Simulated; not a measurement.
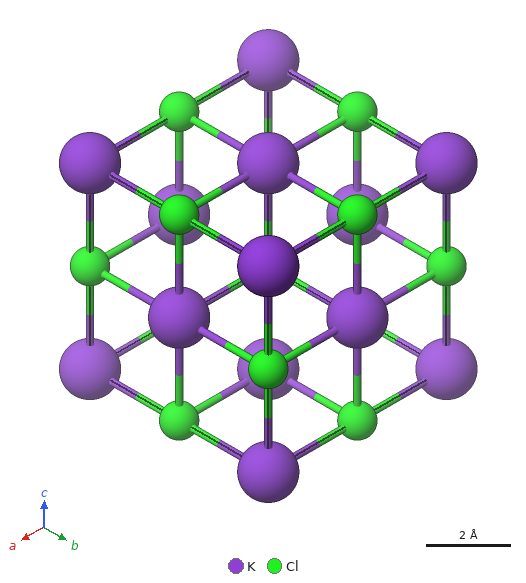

Structure drawing (ball-and-stick), viewed along [111]. The conventional unit cell is outlined; an atom on or near a face, edge or corner is repeated at each equivalent position.

Cell dimensions are a = 6.06 Å, b = 6.06 Å, c = 6.06 Å, α = 90.00°, β = 90.00°, γ = 90.00°.

The composition is KCl.

Q: Lattice type?

A: Face-centred cubic.

Q: How many neighbours does Cl have, and of what kind?

A: Six K in an octahedral arrangement at about 3.0 Å.

Q: Is the bonded network molecular, chain-like, layered or three-dimensional?

A: The bonds build a three-dimensional framework.

Provenance: a measured structure from the Crystallography Open Database. The cell was then strained or its atoms displaced on purpose. A calculation with the program used it as input.

The r2SCAN single point behind this (2 atoms in its input) took 3.5 s of wall time on one thread of Arm Neoverse V1, with a peak memory of 0.42 GiB. The host was shared, and the program was a development build.
